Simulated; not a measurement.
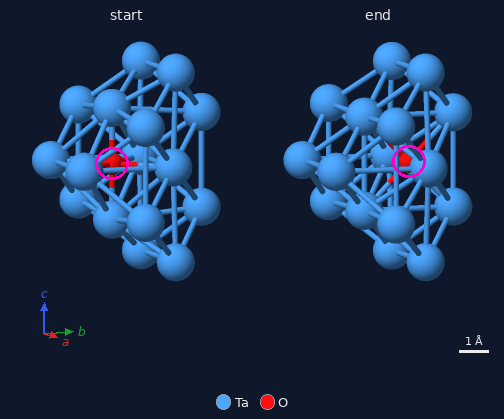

The two relaxed end points of a path for a defect cell of composition Ta$_{16}$O (17 atoms in the cell). The picture is a ball-and-stick view of the atoms within 3.8 Å of the middle of the path, seen slightly off an axis. The moving atom is ringed, with any periodic copies. Bonds to atoms that aren't drawn are left out.

These are results of an electronic-structure code, DFT PBE, scalar-relativistic, plane waves, PAW, not measurements.

Input file:
```yaml
crystal:
  lattice:
    - [6.6381247818, 0.0, 0.0]
    - [0.0, 6.6381247818, 0.0]
    - [0.0, 0.0, 6.6381247818]
  atoms:
    - { symbol: Ta, position: [0.0017091554, 0.0017031749, -8.23e-07] }
    - { symbol: Ta, position: [0.4982956138, 0.0016996049, 4.1487e-06] }
    - { symbol: Ta, position: [0.0017081921, 0.4982851359, 5.5647e-06] }
    - { symbol: Ta, position: [-0.0086332206, -0.0086408988, 0.4999988686] }
    - { symbol: Ta, position: [0.250000907, 0.2499948546, 0.2948402898] }
    - { symbol: Ta, position: [0.4982899043, 0.4982823689, 8.23e-07] }
    - { symbol: Ta, position: [0.5086367424, -0.0086443453, 0.4999903815] }
    - { symbol: Ta, position: [0.7499991924, 0.24999701, 0.2504204307] }
    - { symbol: Ta, position: [-0.008644693, 0.5086404961, 0.4999966753] }
    - { symbol: Ta, position: [0.2499985871, 0.7499968249, 0.2504270289] }
    - { symbol: Ta, position: [0.2500008076, 0.25000299, 0.7051758357] }
    - { symbol: Ta, position: [0.5086382671, 0.5086398192, 0.5000052518] }
    - { symbol: Ta, position: [0.7500015574, 0.749993658, 0.2416033032] }
    - { symbol: Ta, position: [0.7499990004, 0.2500031638, 0.7495765962] }
    - { symbol: Ta, position: [0.2499985328, 0.7500066981, 0.7495716006] }
    - { symbol: Ta, position: [0.7500013733, 0.7500030771, 0.758376714] }
    - { symbol: O, position: [0.2500059425, 0.2500195461, 1.24187e-05] }
basis:
  ecutwfc: 420
  xc_grid: 2
kpoints:
  mp_grid: { grid: [4, 4, 4], shift: [0.5, 0.5, 0.5] }
hamiltonian:
  xc: pbe
scf:
  occupations: { method: gaussian, width: 0.1 }
output:
  forces: true
neb:
  images: 5
  f_tol: 0.05
  max_iterations: 70
  order_check: false
  final_atoms:
    - { symbol: Ta, position: [-0.0004234038, -9.996e-07, 3.1638e-06] }
    - { symbol: Ta, position: [0.5004204307, -8.076e-07, -2.99e-06] }
    - { symbol: Ta, position: [-0.0448241643, 0.5000008076, 2.99e-06] }
    - { symbol: Ta, position: [0.008376714, 1.3733e-06, 0.5000030771] }
    - { symbol: Ta, position: [0.2500055647, 0.2517081921, 0.2482851359] }
    - { symbol: Ta, position: [0.5448402898, 0.500000907, -5.1454e-06] }
    - { symbol: Ta, position: [0.4916033032, 1.5574e-06, 0.499993658] }
    - { symbol: Ta, position: [0.7499966753, 0.241355307, 0.2586404961] }
    - { symbol: Ta, position: [-0.0004283994, 0.4999985328, 0.5000066981] }
    - { symbol: Ta, position: [0.250000823, 0.7482899043, 0.2482823689] }
    - { symbol: Ta, position: [0.249999177, 0.2517091554, 0.7517031749] }
    - { symbol: Ta, position: [0.5004270289, 0.4999985871, 0.4999968249] }
    - { symbol: Ta, position: [0.7500052518, 0.7586382671, 0.2586398192] }
    - { symbol: Ta, position: [0.7499988686, 0.2413667794, 0.7413591012] }
    - { symbol: Ta, position: [0.2500041487, 0.7482956138, 0.7516996049] }
    - { symbol: Ta, position: [0.7499903815, 0.7586367424, 0.7413556547] }
    - { symbol: O, position: [0.2500124187, 0.5000059425, 1.95461e-05] }
```

Command:
```bash
dft run input.yaml --threads 4 --pin off --max-ram 10240MiB --backend cpu --events-out ev --progress --plain --runs-dir out
```

What barrier does the band find between them, and by what path?

Answer. The barrier is about 0.69 eV in both directions, with image 3 at the top; the ends have the same energy. The O atom travels furthest, 1.66 Å from end to end, along +b, on a straight line. At the highest image its nearest neighbour (Ta) is 2.02 Å away, against 1.96 Å at the start, and the surrounding atoms stand up to 0.10 Å off the mean of their end positions. The band is converged.

Energies of the converged images:

| image | path (Å) | E (eV) |
| --- | --- | --- |
| 0 | 0.00 | 0.000 |
| 1 | 0.31 | 0.141 |
| 2 | 0.62 | 0.484 |
| 3 | 0.93 | 0.690 |
| 4 | 1.24 | 0.484 |
| 5 | 1.55 | 0.141 |
| 6 | 1.86 | 0.000 |

The geometry at the top of the path:

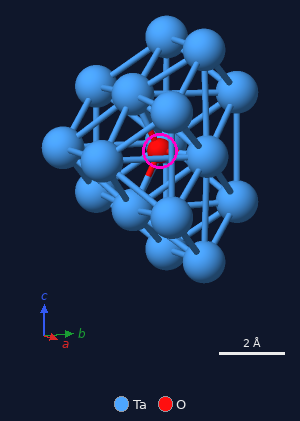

Limits of the set-up: the periodic images lie only 6.6 Å apart, so the values are limited by the cell's size.

The PBE path search behind this (17 atoms in its input) took 39 min (wall time) on 4 threads of Intel Xeon at 2.5 GHz (Skylake/Cascade Lake), with a peak memory of 4.7 GiB. The host was shared with other jobs. The program was a development build.
